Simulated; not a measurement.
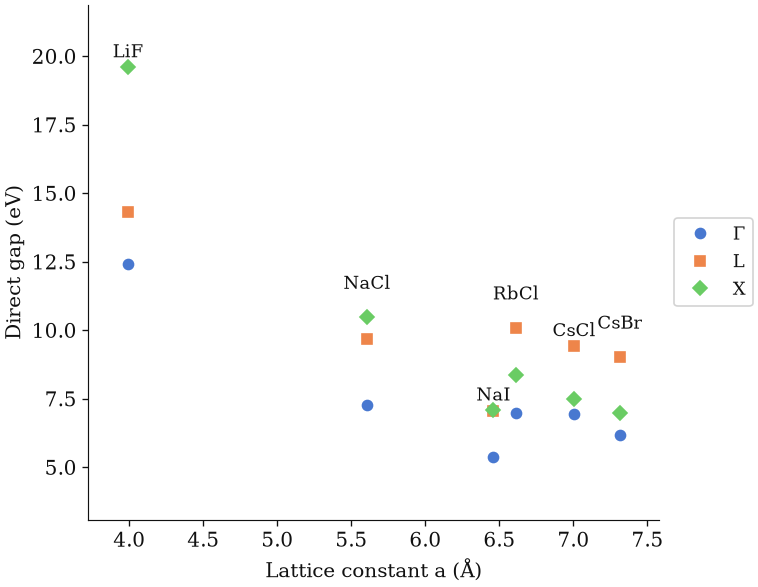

Direct gap at each named k point, for six rocksalt crystals against the lattice constant, each in a cell relaxed with r2SCAN. All by the program with PBE0, without spin-orbit coupling, no moments; potentials: built-in PAW set.

**Does the value at Γ follow the lattice constant?**

Loosely: it tends to fall by about 1.8 eV per Å (correlation −0.89). That rests on LiF alone: without it the correlation is −0.32. More than one element changes from compound to compound, so size isn't the only cause. The lowest value is 5.36 eV (NaI) and the highest 12.43 eV (LiF).

```csv
compound,a (Å),k mesh,Γ (eV),L (eV),X (eV)
LiF,3.990,8×8×8,12.43,14.32,19.60
NaCl,5.605,6×6×6,7.28,9.69,10.48
NaI,6.459,6×6×6,5.36,7.07,7.07
RbCl,6.611,4×4×4,6.99,10.09,8.38
CsCl,7.004,4×4×4,6.94,9.42,7.51
CsBr,7.314,4×4×4,6.19,9.03,6.97
```

The PAW data sets were made with another functional. Spin-orbit coupling is left out, which matters for Cs, I and Br. LiF, NaCl, RbCl, CsCl and CsBr: the k mesh is thin for exact exchange. The usual form of CsCl is CsCl-type. The usual form of CsBr is CsCl-type.

Run times: 6 timed runs behind this (PBE0 single point; inputs of 2 atoms) took 15 to 63 s of wall time each (median 32 s), on 2 threads of Arm Neoverse V1 or Arm Neoverse V2 (where recorded). Some hosts were shared, and the program was a development build.
